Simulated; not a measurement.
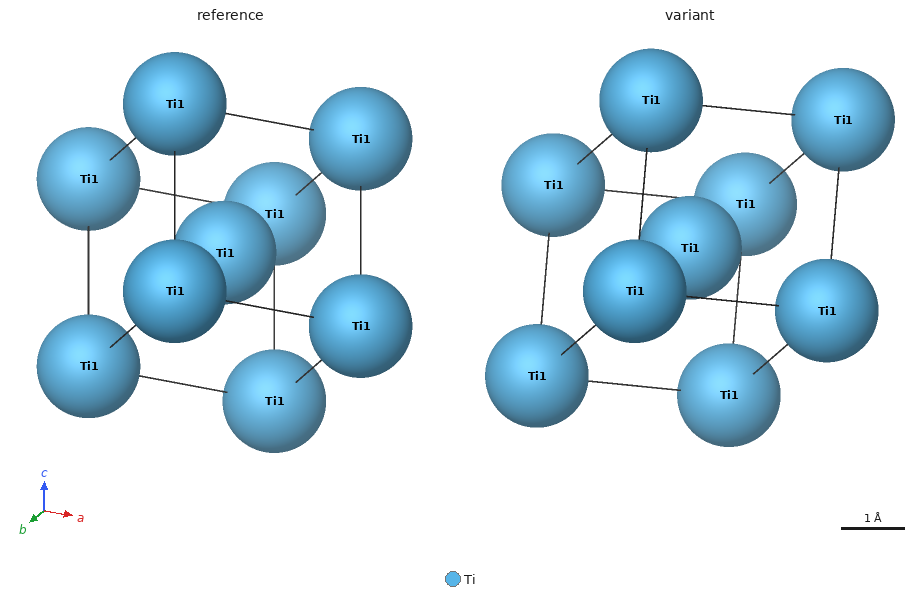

Left: a symmetric starting cell of Ti. Right: the same structure after one change, at the same scale. The picture is a spheres-only view of the conventional cell (2 times the calculation's cell), seen from a free direction. Lengths and directions refer to the drawn axes.

The calculation used DFT PBE, scalar-relativistic, plane waves, PAW. Set-up: plane-wave cutoff 420 eV; k-point mesh 18 × 18 × 18; occupations gaussian; smearing width 0.1 eV; no spin polarisation.

### What distinguishes the right structure from the left one?

The cell is strained by +12.5 % along [1 −1 1] and −5.5 % across it (volume +0.6 %), the atoms keeping their fractional coordinates. No relaxation follows. The starting cell wasn't computed here and needn't be at equilibrium, so the pressure needn't be due to the change alone.

### And its effect?

The pressure is −2.6 GPa (not all of it need come from the change, since the unchanged cell can be under pressure at this level too). The principal stresses (compression positive) are −13.0 GPa along [1 −1 1] and 2.6 GPa across it. All forces vanish by symmetry. Near-neighbour distances before and after: Ti–Ti 2.842 → 2.749 to 3.199 Å. The space group (tolerance 0.01 Å) goes from Im-3m (No. 229) to R-3m (No. 166).

Timing: the PBE single point behind this took 6.9 s of wall time on one thread (processor not recorded). The program was a development build.
